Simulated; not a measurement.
# FeB: single-point calculation

- system: FeB (8 atoms in the cell)
- method: DFT PBE, scalar-relativistic, plane waves, PAW, spin-polarised

The structure derives from a Materials Project entry. It belongs to a series of runs on one base structure; here: antiferromagnetic, doubled cell, propagation vector (0, 1/2, 0). Figures and captions count atoms from 1; the log counts them from 0 in places.

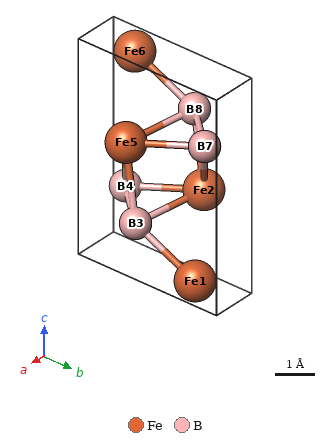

Figure 1. The input geometry (ball-and-stick view of the reduced cell, seen slightly off an axis; atoms are numbered from 1 in the order of the input).

The input:
```yaml
crystal:
  lattice:
    - [1.45245122, -3.79189529, 0.0]
    - [2.90490244, 7.58379058, 0.0]
    - [0.0, 0.0, 2.92077102]
  atoms:
    - { symbol: Fe, position: [0.85423014, 0.07288493, 0.75], spin: 4.0 }
    - { symbol: Fe, position: [0.14576986, 0.42711507, 0.25], spin: 4.0 }
    - { symbol: B, position: [0.56660974, 0.21669513, 0.75] }
    - { symbol: B, position: [0.43339026, 0.28330487, 0.25] }
    - { symbol: Fe, position: [0.85423014, 0.57288493, 0.75], spin: -4.0 }
    - { symbol: Fe, position: [0.14576986, 0.92711507, 0.25], spin: -4.0 }
    - { symbol: B, position: [0.56660974, 0.71669513, 0.75] }
    - { symbol: B, position: [0.43339026, 0.78330487, 0.25] }
basis:
  ecutwfc: 420
kpoints:
  mp_grid: { grid: [16, 8, 14] }
hamiltonian:
  xc: pbe
scf:
  occupations: { method: gaussian, width: 0.1 }
  lower_state_search: "off"
output:
  forces: true
  stress: true
  eigenvalues: true
  populations: true
magnetization:
  spin_polarized: true
```

Run as:
```bash
dft run input.yaml --threads 1 --pin off --max-ram 2560MiB --backend cpu --events-out ev --progress --plain --runs-dir out
```

What the program printed:
```
Engine: dft, aarch64-unknown-linux-gnu
Pseudopotentials: kind: paw
Pseudopotential: Fe, paw, valence charge 16, recommended cutoff 420 eV (normal), Fe.paw
Pseudopotential: B, paw, valence charge 3, recommended cutoff 420 eV (normal), B.paw
Functional definition: PBE
  parameter kappa = 0.804
  parameter beta = 0.06672455060314922
  exchange = pbe_x(kappa = kappa, mu = beta*pi^2/3)
  correlation = pbe_c(beta = beta)
Crystal: 8 atoms, lattice volume = 64.345 Å³
Basis set: ecut = 420 eV, 1253 PW (Γ), exchange–correlation on 60×120×40 points (8 copies of the dense FFT grid, shifted against one another)
Bands: 56, of which v1, the nominal top of the filled ones, is band 38 counted from 1 (37 counted from 0)
Symmetry: 4 space group operations
Space group: P21/m (ITA 11), of the structure as read, at distance tolerance 4.0e-5 Å
Magnetic group: BNS 11.55 (UNI 62), of the structure as read, at distance tolerance 4.0e-5 Å
k-points: 528 of 1792
Non-local potential: Fe, projectors of the file, l = 0: 3, l = 1: 2, l = 2: 3, l = 3: 1
Non-local potential: B, projectors of the file, l = 0: 2, l = 1: 2, l = 2: 1
PAW form: soft (Blöchl's): semilocal exchange-correlation on the pseudo side does not see the compensation charge
PAW one-centre angular grid: Fe, 590 points (default); XC on 64 Gauss nodes
PAW one-centre angular grid: B, 110 points (default); XC on 64 Gauss nodes
Initial density: superposition of atomic densities (chi_scale 0.1, normalization cell)
Starting moments: Σ|m| = 16 μB on 4 of 8 sites
Starting magnetic order: antiferromagnet; a translation exchanges its spin sublattices: spin-degenerate at every k-point
Initial wavefunctions: pseudopotential atomic-orbital guess
Functional: x = pbe(κ = 0.804, μ = 0.2195149727645171), c = pbe(β = 0.06672455060314922)
SCF iter   1: F=—  HF=-18548.092658 eV  |F-HF|=—  |Δ(HF+E_count)|=         —  Δρ=1.21e-1 (↑1.21e-1 ↓1.21e-1)  dr2=1.36e1  dr2_m=5.80e0  M=0.000 μB ∫|m|=11.041 μB  β_m=0.30  ethr=3.10e-3  ⟨swp⟩=5.4  Hψ=102030  notcnv=0  defer=286
preconditioner: auto → Kerker (q_TF=auto, 2.805 Å⁻¹)  [metal: Δε(μ)=0.001 eV  Ē_g=10.318 eV  σ=0.100 eV  W_gap=0.00  n_scr=26 (ndim 8)  ℏωp=30.7 eV  f_vac=0.000  D(μ)=3.14/eV (n_scr^D=26)]
spin=Collinear: Kerker preconditioning applied to the charge; magnetization (m = ρ↑ − ρ↓) channel mixes plain (no charge-response kernel on spin).
SCF iter   2: F=—  HF=-18546.150587 eV  |F-HF|=—  |Δ(HF+E_count)|=    1.94e0  Δρ=1.06e-1 (↑1.06e-1 ↓1.06e-1)  dr2=2.26e0  dr2_m=6.28e0  M=0.000 μB ∫|m|=10.815 μB  β_m=0.30  ethr=3.10e-3  ⟨swp⟩=3.2  Hψ=51128  notcnv=0  defer=4930
Mixer restart at iter 2: flushing history
spin-set hold released at iteration 2 (the charge has settled, or the pull on large starting moments outlasts its swing): the magnetisation degrees of freedom join the quasi-Newton model from the next iteration; the mixer history was flushed
SCF iter   3: F=—  HF=-18546.451644 eV  |F-HF|=—  |Δ(HF+E_count)|=   3.01e-1  Δρ=8.89e-2 (↑8.89e-2 ↓8.89e-2)  dr2=7.56e-1  dr2_m=4.55e0  M=0.000 μB ∫|m|=10.207 μB  β_m=0.52  ethr=2.97e-3  ⟨swp⟩=2.0  Hψ=32069  notcnv=0  defer=4920
SCF iter   4: F=—  HF=-18547.814867 eV  |F-HF|=—  |Δ(HF+E_count)|=    1.36e0  Δρ=4.43e-2 (↑4.43e-2 ↓4.43e-2)  dr2=5.82e-1  dr2_m=9.53e-1  M=0.000 μB ∫|m|=8.106 μB  β_m=0.64  ethr=9.95e-4  ⟨swp⟩=3.1  Hψ=57099  notcnv=0  defer=4904
SCF iter   5: F=—  HF=-18548.131003 eV  |F-HF|=—  |Δ(HF+E_count)|=   3.16e-1  Δρ=2.52e-2 (↑2.52e-2 ↓2.52e-2)  dr2=8.90e-1  dr2_m=1.68e-1  M=0.000 μB ∫|m|=6.344 μB  β_m=0.67  ethr=7.65e-4  ⟨swp⟩=3.1  Hψ=52291  notcnv=0  defer=4910
SCF iter   6: F=—  HF=-18548.058944 eV  |F-HF|=—  |Δ(HF+E_count)|=   7.21e-2  Δρ=7.12e-3 (↑7.12e-3 ↓7.12e-3)  dr2=5.62e-2  dr2_m=8.64e-3  M=0.000 μB ∫|m|=5.362 μB  β_m=0.84  ethr=7.65e-4  ⟨swp⟩=2.0  Hψ=42737  notcnv=0  defer=4952
SCF iter   7: F=—  HF=-18548.073327 eV  |F-HF|=—  |Δ(HF+E_count)|=   1.44e-2  Δρ=4.49e-3 (↑4.49e-3 ↓4.49e-3)  dr2=2.95e-2  dr2_m=2.13e-3  M=0.000 μB ∫|m|=5.191 μB  β_m=0.92  ethr=7.40e-5  ⟨swp⟩=2.5  Hψ=38920  notcnv=0  defer=4947
SCF iter   8: F=—  HF=-18548.071329 eV  |F-HF|=—  |Δ(HF+E_count)|=   2.00e-3  Δρ=8.91e-4 (↑8.91e-4 ↓8.91e-4)  dr2=6.36e-4  dr2_m=2.16e-4  M=0.000 μB ∫|m|=5.020 μB  β_m=0.91  ethr=3.89e-5  ⟨swp⟩=2.0  Hψ=36313  notcnv=0  defer=4947
SCF iter   9: F=—  HF=-18548.071514 eV  |F-HF|=—  |Δ(HF+E_count)|=   1.85e-4  Δρ=5.67e-4 (↑5.67e-4 ↓5.67e-4)  dr2=4.89e-4  dr2_m=4.27e-5  M=0.000 μB ∫|m|=4.978 μB  β_m=0.95  ethr=8.37e-7  ⟨swp⟩=2.1  Hψ=36207  notcnv=0  defer=4947
SCF iter  10: F=—  HF=-18548.071501 eV  |F-HF|=—  |Δ(HF+E_count)|=   1.33e-5  Δρ=1.26e-4 (↑1.26e-4 ↓1.26e-4)  dr2=1.35e-5  dr2_m=3.72e-6  M=0.000 μB ∫|m|=4.957 μB  β_m=0.98  ethr=6.43e-7  ⟨swp⟩=2.0  Hψ=32910  notcnv=0  defer=4947
SCF iter  11: F=—  HF=-18548.071509 eV  |F-HF|=—  |Δ(HF+E_count)|=   8.37e-6  Δρ=5.66e-5 (↑5.66e-5 ↓5.66e-5)  dr2=4.03e-6  dr2_m=3.80e-7  M=0.000 μB ∫|m|=4.954 μB  β_m=0.98  ethr=1.77e-8  ⟨swp⟩=2.3  Hψ=38361  notcnv=0  defer=4947
SCF iter  12: F=—  HF=-18548.071509 eV  |F-HF|=—  |Δ(HF+E_count)|=   1.19e-7  Δρ=1.85e-5 (↑1.85e-5 ↓1.85e-5)  dr2=1.05e-7  dr2_m=1.22e-7  M=0.000 μB ∫|m|=4.953 μB  β_m=0.99  ethr=5.31e-9  ⟨swp⟩=2.0  Hψ=31424  notcnv=0  defer=4947
SCF iter  13: F=-18548.071509 eV  HF=-18548.071510 eV  |F-HF|=4.48e-8  |Δ(HF+E_count)|=   1.92e-7  Δρ=7.62e-6 (↑7.62e-6 ↓7.62e-6)  dr2=5.19e-8  dr2_m=1.57e-8  M=0.000 μB ∫|m|=4.952 μB  ethr=1.32e-10  ⟨swp⟩=10.1  Hψ=145123  notcnv=0
SCF 1 converged in 13 iterations: F = -18548.071509 eV  dr2 = 5.19e-8
  greatest PAW one-centre occupation: 1.001 electrons in one spin orbital (limit 2), on the Fe atom at site 5 (counted from 0), in its partial waves of l = 1
```

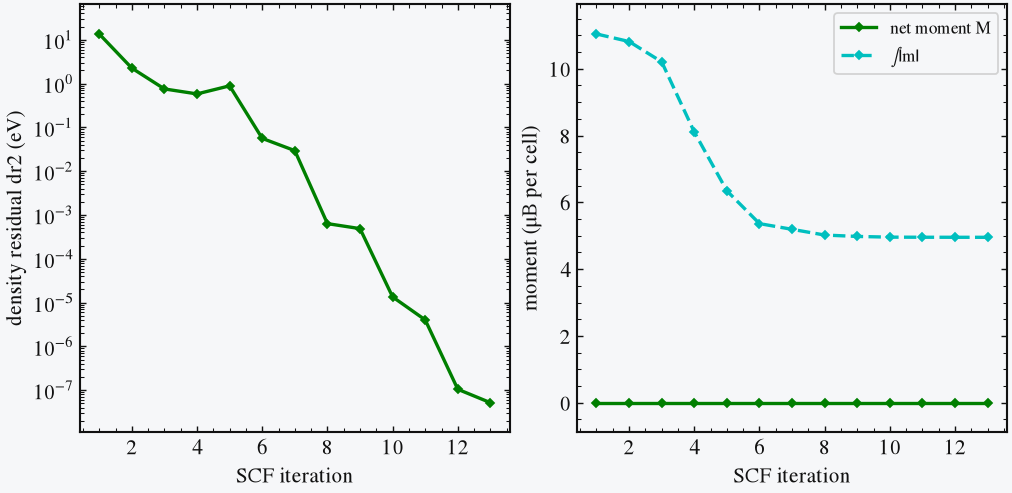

Figure 2. Convergence of the self-consistent field: density residual dr2 and magnetic moment against the SCF iteration. The residual falls almost steadily, with no more than small rises. The net moment stays at 0.0 μB per cell.

```
SCF converged after 13 iterations
Magnetization: 0.0000 μB (38.0000 up, 38.0000 down)
Absolute magnetization: 4.9564 μB (∫|ρ↑−ρ↓|, with the PAW one-centre terms)
Spin contamination: 1.8023 ħ² per cell (⟨S²⟩ above its minimum at these occupations)
Per-site moments (μB) at R_I (Å): [(1.1206183683730462, 0.8849774867854107), (1.1206183683730466, 0.8849774867854109), (-0.005571563365929384, 0.7325156115775356), (-0.00557156336592916, 0.7325156115775356), (-1.1206183683730457, 0.8849774867854107), (-1.1206183683730464, 0.8849774867854109), (0.005571563365929554, 0.732515611577536), (0.0055715633659293206, 0.732515611577536)]
Free energy (F): -18548.071509 eV
Harris-Foulkes:  -18548.071510 eV  (|F-HF|=4.48e-8)
Internal energy: -18548.017230 eV  (E = F + TS)
E sigma→0 (E₀):  -18548.044370 eV
Entropy (-TS):   -0.054280 eV (-6.785 meV/atom)
Fermi energy:    18.165708 eV
--- Per-component energies (eV) ---
  E_band       = -766.159759
  E_kinetic    = 1616.102156
  E_local      = -9073.519467  (includes V_loc(G=0)·N_el)
  E_nonlocal   = 905.100297
  E_hartree    = 3874.161358
  E_xc         = -608.076932
  E_vxc        = -770.772783  (∫ρ·V_xc dr)
  E_paw        = -5770.735014  (= ΣΔE_a)
  E_vpaw       = -1191.369462  (= ΣTr[D̂ρ^β])
  E_aug_tail   = 0.002999  (compensation charges beyond the density's cutoff)
  E_ewald      = -9491.052628
  E_smearing   = -0.054280  (= −TS)
  E_closure    = -0.000000  (closes the sum)
  Σ components = -18548.071509   (vs F -18548.071509, Δ=0.00e0)
--- Forces (eV/Å), atoms counted from 1 ---
  atom   1  Fe     0.17125696    -0.98822226     0.00000000
  atom   2  Fe    -0.17125696     0.98822226     0.00000000
  atom   3  B     -0.02840651    -0.32283555     0.00000000
  atom   4  B      0.02840651     0.32283555     0.00000000
  atom   5  Fe     0.17125696    -0.98822226     0.00000000
  atom   6  Fe    -0.17125696     0.98822226     0.00000000
  atom   7  B     -0.02840651    -0.32283555     0.00000000
  atom   8  B      0.02840651     0.32283555     0.00000000
  max |Σ_I F_I| component: 1.11e-16 eV/Å
--- Stress (GPa, compression-positive) ---
       -2.689479      -0.932815       0.000000
       -0.932554      -5.346073       0.000000
        0.000000       0.000000       1.551150
  P = ⅓ Tr σ = -2.1615 GPa (-21.615 kbar)
--- Band table (eV; the first three rows and the last of 1056) ---
  k-point 0 ↑: bands = ["-69.5734", "-69.5558", "-68.2262", "-68.2080", "-35.7532", "-35.7063", "-35.6902", "-35.6481", "-35.5400", "-35.4942", "-34.4095", "-34.3595", "-34.3426", "-34.2938", "-34.2778", "-34.2337", "4.4681", "7.0773", "10.0717", "11.1735", "13.0823", "13.4779", "13.6713", "14.0273", "14.2653", "14.6094", "14.7277", "14.9147", "15.5236", "15.8054", "16.2395", "16.6912", "16.9865", "16.9951", "17.2131", "17.2706", "17.7164", "18.0097", "18.0455", "18.2718", "18.4120", "18.4574", "21.0723", "21.2152", "21.2793", "22.1787", "23.9493", "24.4006", "26.3228", "26.4698", "27.1002", "28.0890", "29.0353", "29.0366", "29.3012", "30.9025"]
  k-point 1 ↑: bands = ["-69.5730", "-69.5559", "-68.2258", "-68.2080", "-35.7528", "-35.7083", "-35.6904", "-35.6508", "-35.5388", "-35.4942", "-34.4084", "-34.3593", "-34.3428", "-34.3003", "-34.2747", "-34.2364", "4.5449", "7.1261", "10.1489", "11.2311", "13.1503", "13.2852", "13.7243", "13.8691", "14.0681", "14.5708", "14.8101", "14.9142", "15.4967", "15.7549", "16.1637", "16.5665", "17.0612", "17.0725", "17.1263", "17.3622", "17.7564", "18.0027", "18.0808", "18.3136", "18.3699", "18.5954", "21.0938", "21.1579", "21.2839", "22.2164", "24.1146", "24.3225", "26.6307", "26.7558", "26.8273", "28.1785", "28.6106", "28.9414", "29.1133", "31.1557"]
  k-point 2 ↑: bands = ["-69.5718", "-69.5560", "-68.2246", "-68.2082", "-35.7516", "-35.7144", "-35.6908", "-35.6581", "-35.5357", "-35.4945", "-34.4053", "-34.3589", "-34.3434", "-34.3134", "-34.2711", "-34.2439", "4.7738", "7.2724", "10.3708", "11.3883", "12.8909", "13.1034", "13.3415", "13.7497", "14.1822", "14.4768", "14.5641", "15.0781", "15.4003", "15.6153", "15.9989", "16.2550", "17.0650", "17.2298", "17.2632", "17.4582", "17.8382", "18.0124", "18.1838", "18.2301", "18.6251", "18.7867", "21.0763", "21.1509", "21.2551", "22.3312", "24.0468", "24.5539", "26.2811", "27.3095", "27.5692", "27.7823", "28.1838", "28.3349", "29.3928", "29.9859"]
  k-point 527 ↓: bands = ["-69.5607", "-69.5607", "-68.2134", "-68.2134", "-35.7525", "-35.7525", "-35.6932", "-35.6932", "-35.5120", "-35.5120", "-34.3768", "-34.3768", "-34.3481", "-34.3481", "-34.2766", "-34.2766", "8.9156", "8.9156", "8.9262", "8.9262", "12.7242", "12.7242", "12.8610", "12.8610", "14.3162", "14.3162", "14.4576", "14.4576", "15.3397", "15.3397", "15.7887", "15.7887", "17.0055", "17.0055", "17.3137", "17.3137", "17.8375", "17.8375", "18.5904", "18.5904", "19.3028", "19.3028", "19.6301", "19.6301", "22.3577", "22.3577", "22.6916", "22.6916", "27.6916", "27.6916", "27.7603", "27.7603", "30.8318", "30.8318", "30.9417", "30.9417"]
--- Löwdin populations: 8 sites ---
  site symbol       q [e]    m [muB]
     0     Fe     15.3690     1.1686
     1     Fe     15.3690     1.1686
     2      B      3.5366    -0.0130
     3      B      3.5366    -0.0130
     4     Fe     15.3690    -1.1686
     5     Fe     15.3690    -1.1686
     6      B      3.5366     0.0130
     7      B      3.5366     0.0130
  spilling = 0.004968 (of n_electrons = 76.000000)
```

File populations.tsv:
```
# site	symbol	l	j	q_up	q_dn
# orbitals = lowdin
# n_electrons = 76.000000
# spilling = 0.004968
0	Fe	0_3S	-	0.981927	0.982461
0	Fe	0_4S	-	0.208357	0.203806
0	Fe	1_3P	-	2.995040	2.994873
0	Fe	2_3D	-	4.083457	2.919061
1	Fe	0_3S	-	0.981927	0.982461
1	Fe	0_4S	-	0.208357	0.203806
1	Fe	1_3P	-	2.995040	2.994873
1	Fe	2_3D	-	4.083457	2.919061
2	B	0_2S	-	0.435228	0.437031
2	B	1_2P	-	1.326605	1.337767
3	B	0_2S	-	0.435228	0.437031
3	B	1_2P	-	1.326605	1.337767
4	Fe	0_3S	-	0.982461	0.981927
4	Fe	0_4S	-	0.203806	0.208357
4	Fe	1_3P	-	2.994873	2.995040
4	Fe	2_3D	-	2.919061	4.083457
5	Fe	0_3S	-	0.982461	0.981927
5	Fe	0_4S	-	0.203806	0.208357
5	Fe	1_3P	-	2.994873	2.995040
5	Fe	2_3D	-	2.919061	4.083457
6	B	0_2S	-	0.437031	0.435228
6	B	1_2P	-	1.337767	1.326605
7	B	0_2S	-	0.437031	0.435228
7	B	1_2P	-	1.337767	1.326605
```

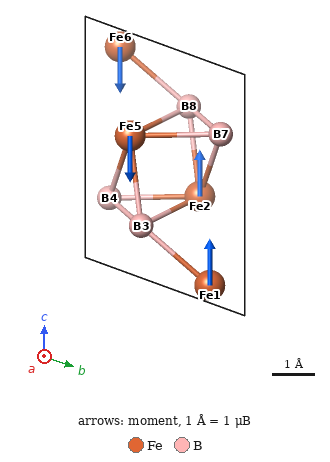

Figure 3. Magnetic moments of the sites as blue arrows (ball-and-stick view of the reduced cell, along the a axis; atoms are numbered from 1 in the order of the input); small moments hardly show. The run is collinear, so the axis drawn is arbitrary. Site moments: Fe2 (1.12 μB); Fe6 (−1.12 μB); Fe1 (1.12 μB); Fe5 (−1.12 μB). They are counted near the atoms and needn't add up to the moment of the cell.

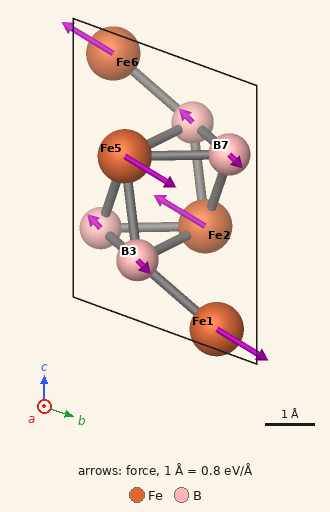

Figure 4. Forces on the atoms as pink arrows (ball-and-stick view of the reduced cell, along the a axis; atoms are numbered from 1 in the order of the input). The largest act on all 4 Fe atoms (1.00 eV/Å); all 4 B atoms (0.32 eV/Å). The geometry is not a stationary point of this energy.

Summary:

| quantity | value |
| --- | --- |
| outcome | converged |
| space group (tolerance 0.01 Å) | Cmcm (63) |
| electrons treated | 76 |
| free energy | −18548.0715 eV |
| Fermi energy | 18.166 eV |
| gap on the k-point mesh | none (metallic) |
| net moment of the cell | 0.00 μB |
| integrated absolute moment | 4.96 μB |
| pressure | −2.16 GPa |
| largest force (length of the vector) | 1.003 eV/Å |
| hardware | 1 thread of Arm Neoverse V1, 24 GiB of memory available, shared host |
| wall time | 3.7 min |
| peak memory | 1.9 GiB |
